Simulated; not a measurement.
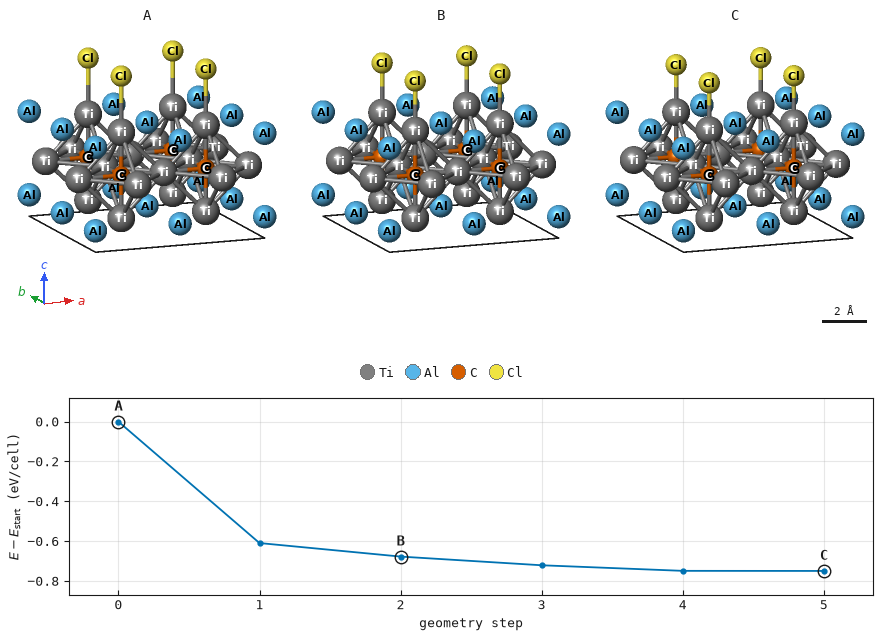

Frames of a constrained relaxation of a slab of composition Ti$_{4}$Al$_{2}$CCl (cut from the Pm-3m phase), marked on the history of the run. Style: ball-and-stick. Shown: the 2 × 2 repeat of the cell, outlined in the plane, without the vacuum, slightly off an axis.

Case: Cl put at a top Ti site. The slab is the (1 0 0) face of Ti3AlC with Cl on it. 2 atoms are held fixed.

Computed with an electronic-structure code, DFT PBEsol, scalar-relativistic, plane waves, PAW. Set-up: plane-wave cutoff 420 eV; k-point mesh 7 × 7 × 1; occupations gaussian; smearing width 0.1 eV; no spin polarisation; dipole correction; atoms relaxed in a fixed cell; force threshold 0.03 eV/Å; at most 70 steps.

What happens along the run?

The Cl atom moves most: 0.31 Å along the normal (−c). Largest moves by element: Cl 0.31 Å, Ti 0.10 Å, Al 0.04 Å, C 0.01 Å. The cell stays as it was. Some distances before and after: Cl–Ti 2.620 → 2.210 Å, C–Ti 2.005 → 2.093 Å, Al–Ti 2.817 → 2.749 Å, Ti–Ti 2.865 → 2.906 Å. The energy falls by 0.749 eV per cell of the calculation in 5 geometry steps. Largest force component left free by the constraints: 3 eV/Å at the start, 0.007 eV/Å at the end. Cost: 56 s on 1 thread of Intel(R) Xeon(R) 6975P-C (Granite Rapids), with other jobs on the host, peak memory 0.61 GiB. From step 0 to 2: the Cl atom moves most (0.23 Å), energy −0.677 eV per cell of the calculation. From step 2 to 5: the Cl atom moves most (0.08 Å), energy −72.1 meV per cell of the calculation.

| step | E − E(0), meV/atom | largest force component, eV/Å |
| --- | --- | --- |
| 0 | 0.00 | 2.9765 |
| 1 | -76.17 | 1.7369 |
| 2 | -84.66 | 1.2235 |
| 3 | -90.11 | 0.8819 |
| 4 | -93.61 | 0.0640 |
| 5 | -93.67 | 0.0070 |

Limits of the set-up: the cell has an odd number of electrons but was run without spin polarisation; the periodic images lie only 4.1 Å apart, so the values are limited by the cell's size.
